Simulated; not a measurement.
Crystal: TiO, the end point of a relaxation with the program, DFT PBE, scalar-relativistic, plane waves, PAW.

```cif
data_structure
_symmetry_space_group_name_H-M 'P-62m'
_symmetry_Int_Tables_number 189
_cell_length_a 5.0172
_cell_length_b 5.0172
_cell_length_c 2.8746
_cell_angle_alpha 90.000
_cell_angle_beta 90.000
_cell_angle_gamma 120.000
_cell_volume 62.67
loop_
_atom_site_label
_atom_site_type_symbol
_atom_site_symmetry_multiplicity
_atom_site_Wyckoff_symbol
_atom_site_fract_x
_atom_site_fract_y
_atom_site_fract_z
_atom_site_occupancy
Ti1 Ti 2 d 0.66667 0.33333 0.50000 1
Ti2 Ti 1 a 0.00000 0.00000 0.00000 1
O1 O 3 f 0.60656 0.60656 0.00000 1
```

Q: What does its first Brillouin zone look like, and which path through it is standard?

A: It has a primitive hexagonal lattice (hP; extended symbol hP2). The zone is a hexagonal prism in its combinatorial type: 8 faces (6 with 4 edges, 2 with 6 edges), 18 edges, 12 vertices. Path: Γ–M–K–Γ–A–L–H–A | L–M | H–K.

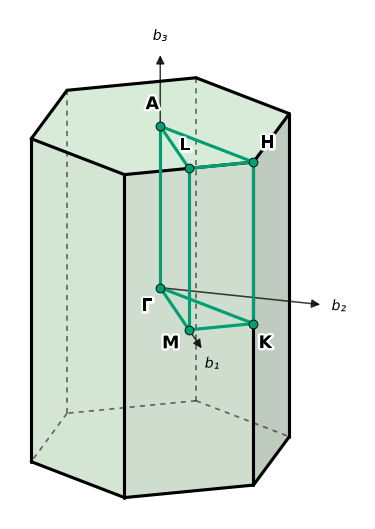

Labels and path follow the convention of Hinuma et al. (2017), as computed by seekpath; the arrows show the directions of the reciprocal primitive vectors b₁, b₂, b₃, in which coordinates are given; lengths include the factor 2π.

| point | k₁ | k₂ | k₃ | length of k (1/Å) |
| --- | --- | --- | --- | --- |
| Γ | 0 | 0 | 0 | 0.000 |
| A | 0 | 0 | 1/2 | 1.093 |
| K | 1/3 | 1/3 | 0 | 0.835 |
| H | 1/3 | 1/3 | 1/2 | 1.375 |
| M | 1/2 | 0 | 0 | 0.723 |
| L | 1/2 | 0 | 1/2 | 1.310 |

Time and hardware: a run of the PBE cell relaxation behind this (6 atoms in its input) needed 3.1 min on 2 threads of Intel Xeon at 2.5 GHz (Skylake/Cascade Lake), with a peak memory of 0.53 GiB. Command: `dft run input.yaml --threads 2 --pin off --max-ram 5120MiB --backend cpu --events-out ev --progress --plain --runs-dir out`. The host was shared, and the program was a development build.
